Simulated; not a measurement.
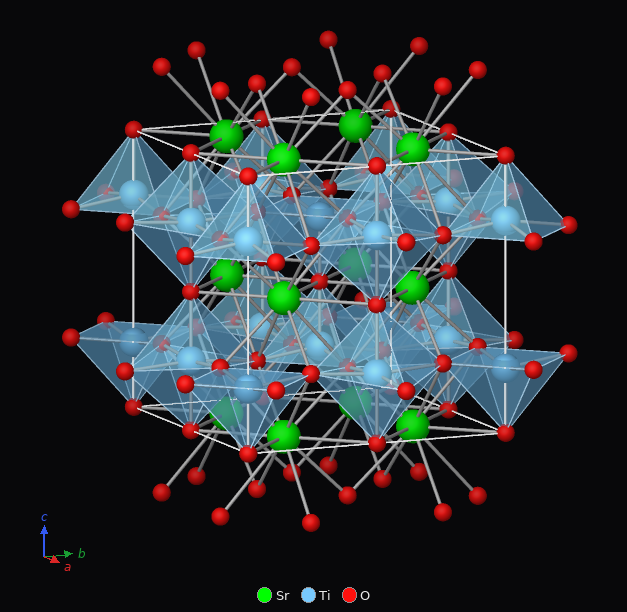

The figure gives a polyhedral picture of the atoms, viewed slightly off an axis. The frame is the conventional unit cell; atoms at its boundary are shown with their periodic copies. A few atoms beyond the faces are included.

The lattice constants are a = 7.81 Å, b = 7.81 Å, c = 7.81 Å, α = 90.00°, β = 90.00°, γ = 90.00°.

The composition is Sr₄Ti₄O₁₁.

What are the crystal system and the lattice centring?

Body-centred tetragonal.

What is Sr bonded to?

Each Sr has eleven O at about 2.7 to 2.9 Å.

What is O bonded to?

Each O has four Sr and two Ti in a distorted octahedral arrangement (about 2.7 to 2.9 Å to Sr, 1.8 to 2.0 Å to Ti).

How do the bonded atoms link up through the crystal?

The bonds build a three-dimensional framework.

The initial geometry was a structure listed in the Materials Project, repeated into a supercell with a point defect put in. Later steps of the study changed the cell or its atoms. The atoms were relaxed in a fixed cell with DFT r2SCAN, scalar-relativistic, plane waves, PAW.

Timing: the r2SCAN relaxation behind this (19 atoms in its input) took 55 s of wall time on 8 threads of AMD EPYC (Zen 3), with a peak memory of 1.1 GiB. The host was shared, so the time is rough. The program was a development build.
